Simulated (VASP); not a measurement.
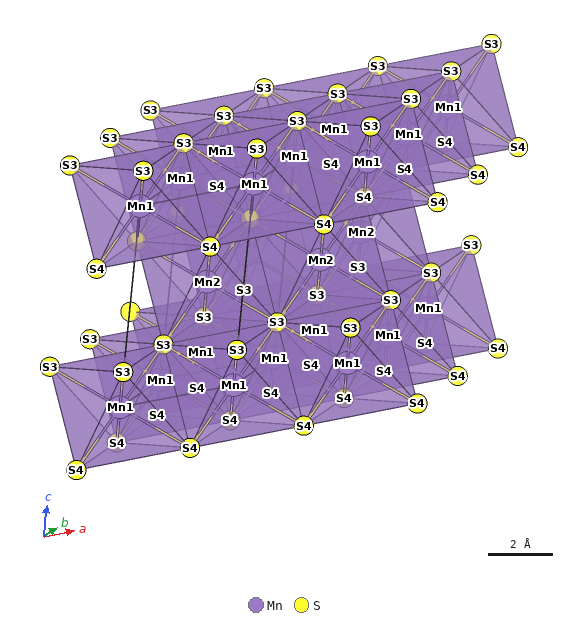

Fig. 1: The input geometry of run A (polyhedral view of the reduced cell, repeated 2 × 2 × 1, seen slightly off an axis; polyhedra are completed across the faces of the cell; atoms are numbered from 1 in the order of the input).

**MnS: one change and its effect**

System: MnS (4 atoms in the cell).
Method of run A: Kohn-Sham DFT of a periodic cell, PBEsol, DFT+U, VASP PAW PBE potentials, recommended, spin-polarised (VASP 6.6.1).

The structure derives from an entry of the Crystallography Open Database. 

INCAR, run A:
```
PREC = Accurate
ENCUT = 520
EDIFF = 1E-7
ISMEAR = 0
SIGMA = 0.05
LREAL = False
LASPH = True
NELM = 100
ALGO = Normal
ISIF = 2
LWAVE = False
LCHARG = False
ISPIN = 2
MAGMOM = 4 4 0 0
LORBIT = 11
LMAXMIX = 4
LDAU = True
LDAUTYPE = 2
LDAUL = 2 -1
LDAUU = 4 0
LDAUJ = 0 0
LDAUPRINT = 1
GGA = PS
```

KPOINTS, run A:
```
regular mesh
0
Gamma
  7 7 4
```

POSCAR, run A:
```
MnS
1.0
    0.0000000000      2.6122498900      2.6122498900
    2.6122498900      0.0000000000      2.6122498900
    5.2244997800      5.2244997800      0.0000000000
Mn S
2 2
Direct
    0.0000000000      0.0000000000      0.0000000000
    0.0000000000      0.0000000000      0.5000000000
    0.5000000000      0.5000000000      0.2500000000
    0.5000000000      0.5000000000      0.7500000000
```

Command:
```bash
cat potpaw_PBE.64/Mn_pv/POTCAR potpaw_PBE.64/S/POTCAR > POTCAR
mpirun -np 1 vasp_std > vasp.out
```

Hardware: 1 thread of AMD EPYC (Zen 5), 176 GiB of memory available, shared host.

OSZICAR and lines of OUTCAR (run A):
```
N       E                     dE             d eps       ncg     rms          rms(c)
DAV:   1     0.383911987640E+03    0.38391E+03   -0.21160E+04  6848   0.152E+03
DAV:   2     0.320233533280E+01   -0.38071E+03   -0.36372E+03  6584   0.420E+02
DAV:   3    -0.252400992743E+02   -0.28442E+02   -0.27721E+02  7451   0.117E+02
DAV:   4    -0.261014062483E+02   -0.86131E+00   -0.85607E+00  7517   0.197E+01
DAV:   5    -0.261192393140E+02   -0.17833E-01   -0.17820E-01  7495   0.318E+00    0.164E+01
DAV:   6    -0.266849450149E+02   -0.56571E+00   -0.22060E+01  6818   0.417E+01    0.169E+01
DAV:   7    -0.274135238919E+02   -0.72858E+00   -0.22498E+00  6813   0.109E+01    0.981E+00
DAV:   8    -0.273800639995E+02    0.33460E-01   -0.22042E-01  7217   0.423E+00    0.566E+00
DAV:   9    -0.274000433880E+02   -0.19979E-01   -0.59027E-02  7040   0.242E+00    0.915E-01
DAV:  10    -0.274079221064E+02   -0.78787E-02   -0.16021E-02  7579   0.139E+00    0.326E-01
DAV:  11    -0.274083805400E+02   -0.45843E-03   -0.21319E-03  7282   0.293E-01    0.175E-01
DAV:  12    -0.274084468619E+02   -0.66322E-04   -0.21716E-04  7356   0.135E-01    0.902E-02
DAV:  13    -0.274084667099E+02   -0.19848E-04   -0.61390E-05  7076   0.448E-02    0.457E-02
DAV:  14    -0.274084674057E+02   -0.69577E-06   -0.39558E-06  7385   0.151E-02    0.151E-02
DAV:  15    -0.274084664057E+02    0.99998E-06   -0.48680E-06  7306   0.115E-02    0.649E-03
DAV:  16    -0.274084670774E+02   -0.67169E-06   -0.39554E-07  6374   0.571E-03    0.229E-03
DAV:  17    -0.274084670800E+02   -0.26339E-08   -0.42098E-08  3609   0.139E-03
   1 F= -.27408467E+02 E0= -.27408467E+02  d E =-.204434E-15  mag=    10.0000
[... from OUTCAR:]
  free energy    TOTEN  =       -27.40846708 eV
  energy without entropy =      -27.40846708  energy(sigma->0) =      -27.40846708
 E-fermi :   6.4866     XC(G=0): -10.7320     alpha+bet :-11.5205
  free  energy   TOTEN  =       -27.4084670800 eV
  energy  without entropy=      -27.4084670800  energy(sigma->0) =      -27.40846708
```

Run B used a changed input.

The two runs side by side:

| quantity | run A | run B |
| --- | --- | --- |
| outcome | converged | converged |
| free energy per atom (eV) | −6.8521 | −6.8764 |
| gap on the mesh (eV) | 0.58 | 2.28 |
| net moment of the cell (μB) | 10.00 | 0.00 |
| pressure (GPa) | −0.28 | −1.79 |
| largest force (eV/Å) | 0.000 | 0.000 |
| SCF iterations | 17 | 17 |
| irreducible k-points | 60 | 60 |
| plane waves at Γ | 1935 | 1935 |

Which change of the input explains these differences?

The change (lines with − go, lines with + come):
```diff
-MAGMOM = 4 4 0 0
+MAGMOM = 4 -4 0 0
```

With the same functional and potentials, run B lies 24.3 meV per atom lower. The gap on the mesh goes from 0.58 to 2.28 eV. The net moment of the cell goes from 10.00 to 0.00 μB. The pressure goes from −0.28 to −1.79 GPa. The number of SCF iterations is the same.

OSZICAR and lines of OUTCAR (run B):
```
N       E                     dE             d eps       ncg     rms          rms(c)
DAV:   1     0.380669614094E+03    0.38067E+03   -0.21455E+04  5888   0.177E+03
DAV:   2     0.962556380696E+01   -0.37104E+03   -0.36644E+03  5548   0.478E+02
DAV:   3    -0.252900660394E+02   -0.34916E+02   -0.34274E+02  8056   0.133E+02
DAV:   4    -0.263082461394E+02   -0.10182E+01   -0.10175E+01  6543   0.224E+01
DAV:   5    -0.263286312048E+02   -0.20385E-01   -0.20381E-01  7011   0.374E+00    0.157E+01
DAV:   6    -0.266273595543E+02   -0.29873E+00   -0.26102E+01  5641   0.536E+01    0.163E+01
DAV:   7    -0.274912177942E+02   -0.86386E+00   -0.33905E+00  6584   0.162E+01    0.910E+00
DAV:   8    -0.274494099988E+02    0.41808E-01   -0.44642E-01  6826   0.600E+00    0.508E+00
DAV:   9    -0.274963186662E+02   -0.46909E-01   -0.69497E-02  6465   0.304E+00    0.665E-01
DAV:  10    -0.275049705186E+02   -0.86519E-02   -0.17966E-02  7291   0.213E+00    0.377E-01
DAV:  11    -0.275053385923E+02   -0.36807E-03   -0.40809E-03  6607   0.401E-01    0.236E-01
DAV:  12    -0.275055289885E+02   -0.19040E-03   -0.42280E-04  6905   0.156E-01    0.787E-02
DAV:  13    -0.275055158549E+02    0.13134E-04   -0.44721E-05  7192   0.550E-02    0.328E-02
DAV:  14    -0.275055393095E+02   -0.23455E-04   -0.64716E-06  7638   0.376E-02    0.110E-02
DAV:  15    -0.275055403639E+02   -0.10545E-05   -0.59297E-06  6446   0.188E-02    0.313E-03
DAV:  16    -0.275055405005E+02   -0.13658E-06   -0.13946E-06  7236   0.680E-03    0.363E-03
DAV:  17    -0.275055405719E+02   -0.71439E-07   -0.43792E-08  4104   0.197E-03
   1 F= -.27505541E+02 E0= -.27505541E+02  d E =-.939598E-16  mag=     0.0000
[... from OUTCAR:]
  free energy    TOTEN  =       -27.50554057 eV
  energy without entropy =      -27.50554057  energy(sigma->0) =      -27.50554057
 E-fermi :   5.9025     XC(G=0): -10.7370     alpha+bet :-11.5205
  free  energy   TOTEN  =       -27.5055405719 eV
  energy  without entropy=      -27.5055405719  energy(sigma->0) =      -27.50554057
```

Timing: of two timed runs behind this (PBEsol+U single point; inputs of 4 atoms), the shorter needed 2.2 min of wall time and the longer 2.4 min, on one MPI rank of AMD EPYC 9R45 (Zen 5). The machines were shared with other jobs.
